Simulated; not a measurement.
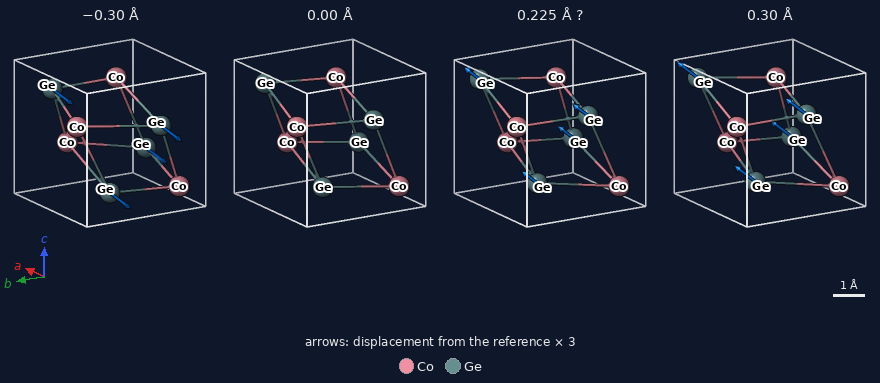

A scan of a crystal of CoGe (P2_13): the whole Ge sublattice is shifted rigidly, towards the nearest copy of atom 1 (Co) at 2.360 Å, all else fixed. The picture is a ball-and-stick view of the cell of the calculation, seen from a free direction. Blue arrows: displacements from the reference.

The calculation used DFT PBEsol, scalar-relativistic, plane waves, PAW. (plane-wave cutoff 420 eV; k-point mesh 10 × 10 × 10; occupations gaussian; smearing width 0.15 eV; no spin polarisation). Energies (free energies at the smearing named) are counted from the relaxed crystal.

```csv
displacement (Å),E − E(ref) (meV/cell)
−0.3000,1193
−0.2250,677
−0.1500,305
−0.0750,78
0.0000,0
0.0750,82
0.1500,338
0.2250,?
0.2625,1101
0.3000,1472
```

**Fill in the missing row.**

A straight line between the two neighbours gives 847 meV/cell. A cubic through the four nearest rows (0.0750, 0.1500, 0.2625, 0.3000) gives, with Lagrange weights, (−0.0667)(82) + (0.3333)(338) + (1.0667)(1101) + (−0.3333)(1472) = 791 meV/cell. The calculation gives 791 meV/cell, so the cubic is right to the digits shown and the straight line 56 meV/cell too high, as the curve bends upwards here.

The whole profile:

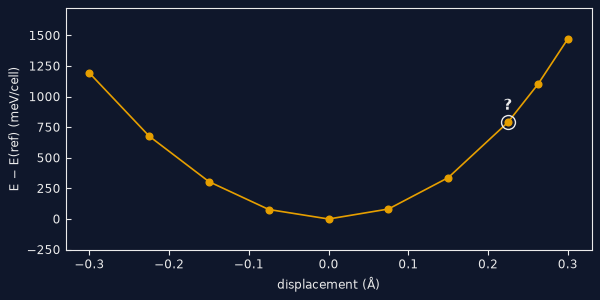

Limits of the set-up: an element that often carries a moment was run without spin polarisation.

Timing: 10 of the runs behind this (PBEsol single point; inputs of 8 atoms) took 26 to 36 s of wall time each (median 27 s), on 2 threads of Arm Neoverse V1 or Intel Xeon 6975P-C (Granite Rapids). Launch command: `dft run input.yaml --threads 2 --pin off --max-ram 5120MiB --backend cpu --events-out ev --progress --plain --runs-dir out`. The hosts were shared with other jobs. The program was a development build.
